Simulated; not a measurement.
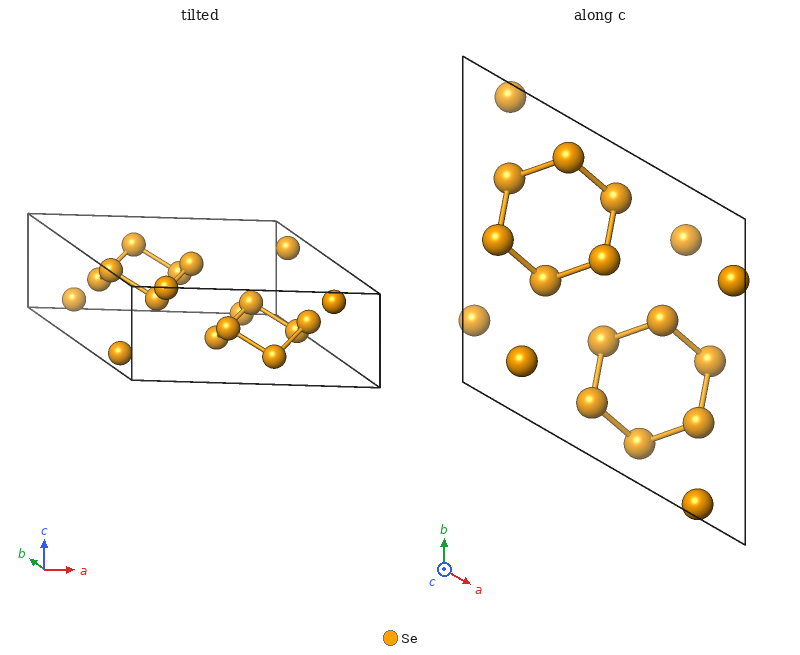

A ball-and-stick rendering, viewed slightly off an axis and along the c axis. The lines enclose the conventional unit cell; boundary atoms appear with their images.

Se, space group R-3 (No. 148), a = 10.932 Å, b = 10.932 Å, c = 4.340 Å, α = 90.00°, β = 90.00°, γ = 120.00°. The structure was taken from a structure listed in the Materials Project. The cell was then strained or its atoms displaced on purpose. It was run through an electronic-structure code as a DFT input.

This one geometry was computed with an electronic-structure code (DFT, plane waves, PAW) at three levels of theory: HSE06, PBE and r2SCAN.

> Which level gives the highest pressure at this volume, and what does that say about its equilibrium volume?

Highest: PBE (4.2 GPa), which points to the largest equilibrium volume. Lowest, with the smallest volume: HSE06 (1.8 GPa). Levels within 0.5 GPa of each other can't be told apart.

> How does the band gap change with the level of theory?

PBE: a gap of 1.10 eV, indirect; r2SCAN: a gap of 1.39 eV, indirect; HSE06: a gap of 1.92 eV, indirect.

> Collect the results in a table.

| level | cutoff (eV) | k-mesh of the run's cell | gap (eV) | pressure (GPa) |
| --- | --- | --- | --- | --- |
| HSE06 | 420 | 4×4×4 | 1.92 | 1.8 |
| PBE | 420 | 6×6×6 | 1.10 | 4.2 |
| r2SCAN | 500 | 6×6×6 | 1.39 | 2.8 |

Gaps are taken on the k-mesh, the band path or extra points of each run.

Wall-clock times with 6 atoms in the input: PBE single point, 6 s; r2SCAN single point, 14 s; HSE06 single point, 2.9 min. They ran on 4 threads of Arm Neoverse V1. Launch command: `dft run input.yaml --threads 4 --pin off --max-ram 4608MiB --backend cpu --events-out ev --progress --plain --runs-dir out`. This isn't a like-for-like benchmark. The hosts were shared, so the times are rough. The program was a development build.
